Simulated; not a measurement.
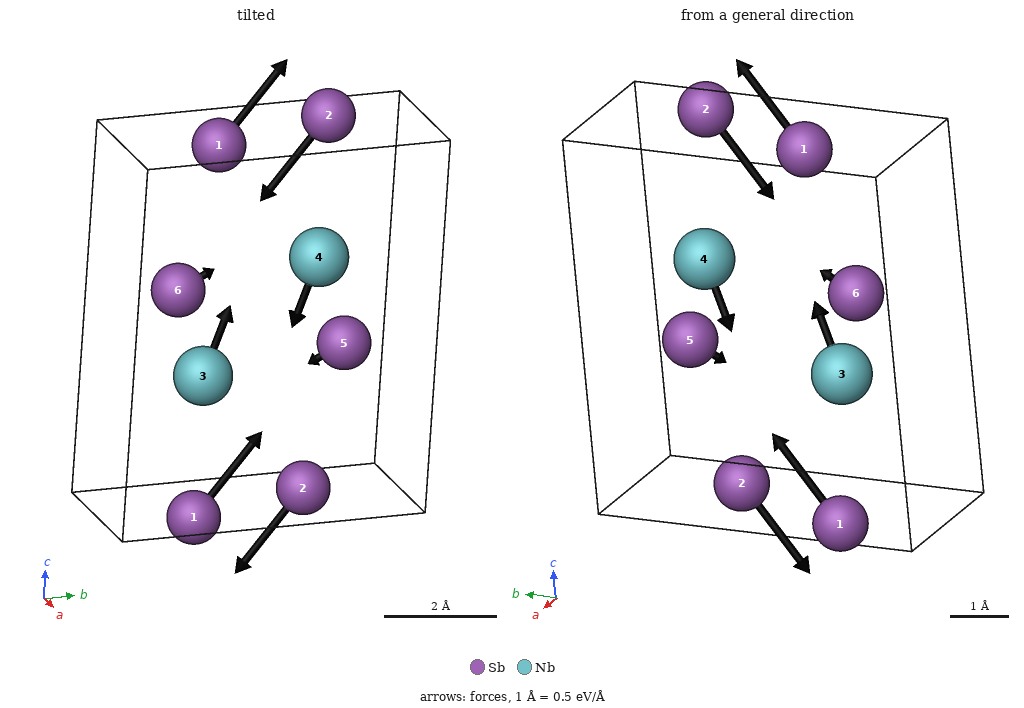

A spheres-only rendering, viewed slightly off an axis and from a general direction. The cell (the run's own, in a reduced setting) is outlined; an atom on or near a face, edge or corner is repeated at each equivalent position. The arrows are the computed forces on the atoms.

System: NbSb₂. Electronic-structure method: unnamed code, DFT, PAW plane waves, r2SCAN. Parameters: a plane-wave cutoff of 500 eV, k-points about 0.23 Å⁻¹ apart, Fermi-Dirac smearing of 0.03 eV, no spin polarisation.

Q: Judging by the arrows, is the geometry relaxed?

A: No. The atoms still feel forces of up to about 0.76 eV/Å, far above a usual threshold of 0.01 to 0.03 eV/Å.

Q: Find the atom with the largest force.

A: Sb1 and Sb2, about 0.76 eV/Å.

The structure is a structure as deposited in the Crystallography Open Database, scaled to 102.6 % of the listed volume; no relaxation was done. It was the input of a calculation with the program.

Time and hardware: the run behind this (6 atoms in its input) took 2.7 min (wall time) on one thread (processor not recorded). The program was a development build.
